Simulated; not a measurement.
The structure in question:

Space group I4_1/amd:1 (No. 141). a = 3.799 Å, b = 3.799 Å, c = 9.699 Å, α = 90.00°, β = 90.00°, γ = 90.00°
| atom | site | symmetry | x | y | z |
| --- | --- | --- | --- | --- | --- |
| Ti | 4a | -4m2 | 0.0000 | 0.5000 | 0.2500 |
| O | 8e | 2mm. | 0.0000 | 0.5000 | 0.4564 |

Q: Work out the structure from the coordinates.

A: This is TiO$_{2}$. Its lattice is body-centred tetragonal, its space group I4_1/amd (No. 141). The prototype is anatase. In the cell are 4 Ti, 8 O, which makes 4 formula units. Around each Ti lie six O at 1.95 to 2.00 Å. O is coordinated by three Ti at 1.95 to 2.00 Å. Some metal-metal contacts may not be counted. The bonds build a three-dimensional framework.

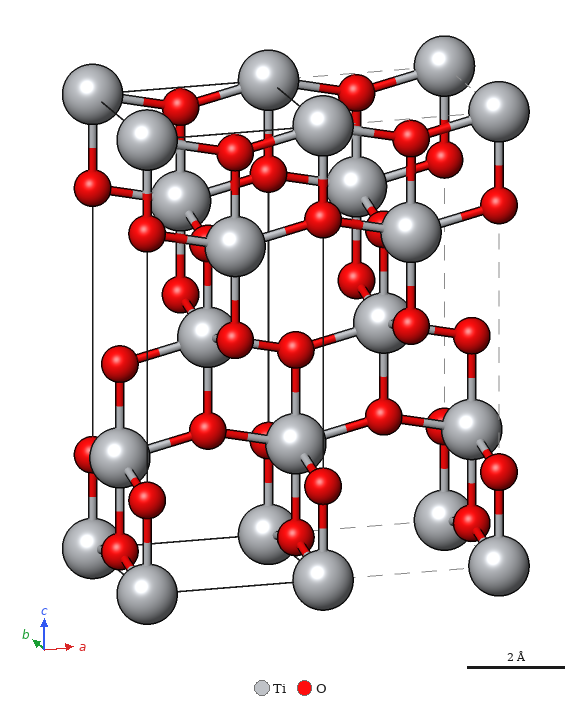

The image is a ball-and-stick drawing of a crystal, viewed slightly off an axis. The structure is repeated 2×1×1 times; solid lines mark one conventional unit cell. Colours: titanium light grey, oxygen red.

The model was built from a structure listed in the Materials Project. The structure drawn was relaxed with DFT PBE, scalar-relativistic, plane waves, PAW.

A run of the PBE cell relaxation behind this (6 atoms in its input) took 3.6 min on 2 threads of Intel Xeon at 2.5 GHz (Skylake/Cascade Lake), with a peak memory of 0.52 GiB. The command was `dft run input.yaml --threads 2 --pin off --max-ram 5120MiB --backend cpu --events-out ev --progress --plain --runs-dir out`. The host was shared with other jobs. The program was a development build.
